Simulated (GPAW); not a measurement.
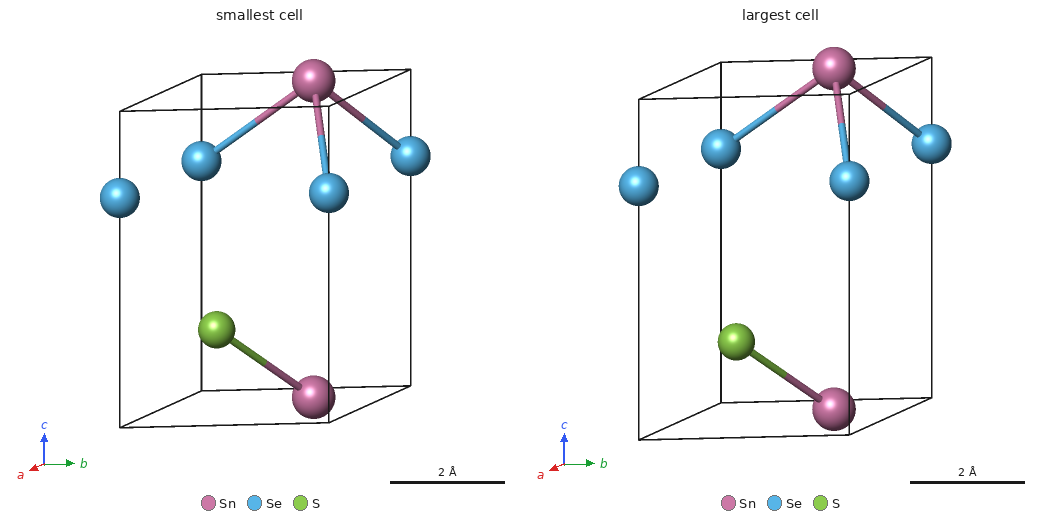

SnSeS, space group P3m1 (No. 156), relaxed (cell and atoms, zero pressure) with five choices of dispersion term on top of PBEsol; the smallest and the largest of the relaxed conventional cells are drawn to one scale (sticks follow a distance rule). The start was a structure listed in the Materials Project. It needn't be the stable form of this composition.

Alike in all runs: GPAW 26.7.0; functional PBEsol; potentials PAW data sets generated in the run's folder for this functional; cutoff 600 eV; k mesh 7 × 7 × 4 on the run's cell of 3 atoms; occupations fermi-dirac, width 0.05 eV; no spin polarisation; no spin-orbit coupling.

| level | volume (Å³/atom) | a (Å) | c (Å) | gap (eV) |
| --- | --- | --- | --- | --- |
| none | ? | ? | ? | ? |
| D3(BJ) | 22.42 | 3.704 | 5.663 | 0.69 |
| D3 | 23.14 | 3.719 | 5.794 | 0.80 |
| D3(BJ)-ATM | 22.59 | 3.707 | 5.693 | 0.71 |
| D4 | 22.96 | 3.714 | 5.766 | 0.78 |

**What does none give?**

Volume 24.49 Å³/atom; a 3.731 Å; c 6.096 Å; gap 0.91 eV. That is the largest volume of all.

**Order the levels by the relaxed volume, smallest first.**

D3(BJ) (22.42 Å³/atom), D3(BJ)-ATM (22.59 Å³/atom), D4 (22.96 Å³/atom), D3 (23.14 Å³/atom), none (24.49 Å³/atom). Rows within a few tenths of a per cent can't be told apart.

Gaps are the least found on the k-mesh, which misses some points of high symmetry; where the band edges lie there, the true gap is smaller, at times by an eV.

Caveat: later steps reuse the first step's grids; the relaxed volumes lie -14 to -6 % from the starting cell.

Time and hardware: 5 timed runs behind this (inputs of 3 atoms) needed 2.6 to 4.8 min of wall time each (median 2.8 min), on one thread of AMD EPYC 9R45 (Zen 5). Among them: PBEsol+D3(BJ) cell relaxation, 2.6 min; PBEsol cell relaxation, 2.8 min; PBEsol+D3 cell relaxation, 3 min; PBEsol+D4 cell relaxation, 4.8 min. Each time covers all that its run computed. The hosts were shared with other jobs, which can slow a run.
